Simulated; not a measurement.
## Electronic structure of SiNi in real space

Input

```
crystal:
  lattice:
    - [5.1731, 0.0, 0.0]
    - [0.0, 3.3381, 0.0]
    - [0.0, 0.0, 5.6049]
  atoms:
    - { symbol: Ni, position: [0.99221, 0.75, 0.81248], spin: 1.0 }
    - { symbol: Ni, position: [0.50779, 0.25, 0.31248], spin: 1.0 }
    - { symbol: Ni, position: [0.49221, 0.75, 0.68752], spin: 1.0 }
    - { symbol: Ni, position: [0.00779, 0.25, 0.18752], spin: 1.0 }
    - { symbol: Si, position: [0.67872, 0.25, 0.9175] }
    - { symbol: Si, position: [0.82128, 0.75, 0.4175] }
    - { symbol: Si, position: [0.17872, 0.25, 0.5825] }
    - { symbol: Si, position: [0.32128, 0.75, 0.0825] }
hamiltonian:
  xc: rpbe
  pseudopotentials: { kind: paw }
  dispersion: d4
magnetization:
  spin_polarized: true
kpoints:
  mp_grid: { grid: [5, 8, 5] }
scf:
  occupations: { method: fermi_dirac, width: 0.05 }
output:
  forces: true
  stress: true
  eigenvalues: true
  write_density: true
  write_potential: true
  elf: true
  volumetric_format: npy
relax:
  f_tol: 0.01
  max_steps: 40
  cell: { stress_tol: 0.05 }
```

Launched as:

```sh
dft run input.yaml --threads 4 --pin off --max-ram 11264MiB --backend cpu --events-out ev --progress --plain --runs-dir out
```

Below, planes, directions and counts refer to the conventional cell (a = 5.05 Å, b = 3.36 Å, c = 5.48 Å, α = 90.00°, β = 90.00°, γ = 90.00°).

The fields are those of the run's last geometry, not of the input's.

Space group Pnma; the program warned that a starting moment wasn't kept; spin-polarised, but the moments vanished.

All numbers below come from Kohn-Sham DFT of a periodic cell, RPBE with D4, built-in PAW.

In a PAW calculation such maps are meaningful between the atoms, not at the nuclei.

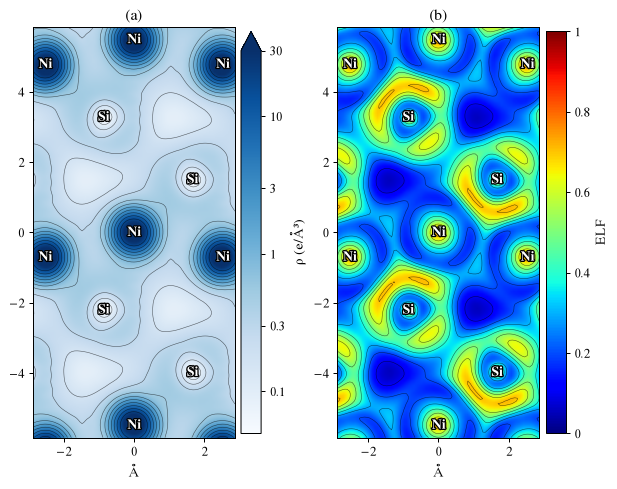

Figure 1. (a) valence charge density (pseudo); (b) electron localisation function on the (010) plane of the conventional cell.

### Interpret the plot.

Atoms in the plane: Ni and Si.
Si–Ni (2.26 Å): ρ is about 0.51 e/Å³ halfway; the ELF peaks at about 0.70 in the valence shell of Si, 0.9 Å from its nucleus, and is about 0.50 at the midpoint.
Si–Ni (2.36 Å): ρ is about 0.46 e/Å³ halfway; the ELF peaks at about 0.70 in the valence shell of Si, 0.9 Å from its nucleus, and is about 0.50 at the midpoint.
Between the atoms the lowest density in this plane is 0.09 e/Å³.
The features right at Ni lie inside the PAW spheres, where the map follows smoothed inner orbitals and isn't to be read closely.

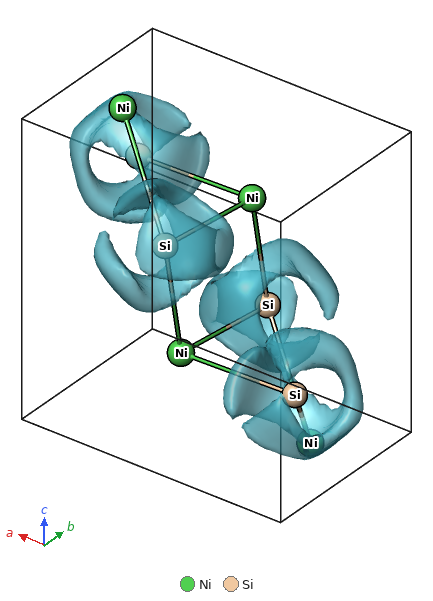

Figure 2. Isosurface of the ELF at 0.65 (cyan), seen at an oblique angle. Core shells and regions of very low density are left out. Sticks mark near contacts.

### Identify the bonds, lone pairs and shells in this picture.

At this value the surface marks out four regions wrapped around Si (the valence shell of each), counted in one cell of 8 atoms. Any copies at cell faces, edges or corners count once.

### Does the calculation give a band gap?

It has no gap at the Fermi level at this level of theory.

The RPBE+D4 cell relaxation behind this (8 atoms in its input) took 69 s on 4 threads of Intel Xeon Platinum 8259CL (Skylake/Cascade Lake), with a peak memory of 0.78 GiB. The host was shared with other jobs. The program was a development build.
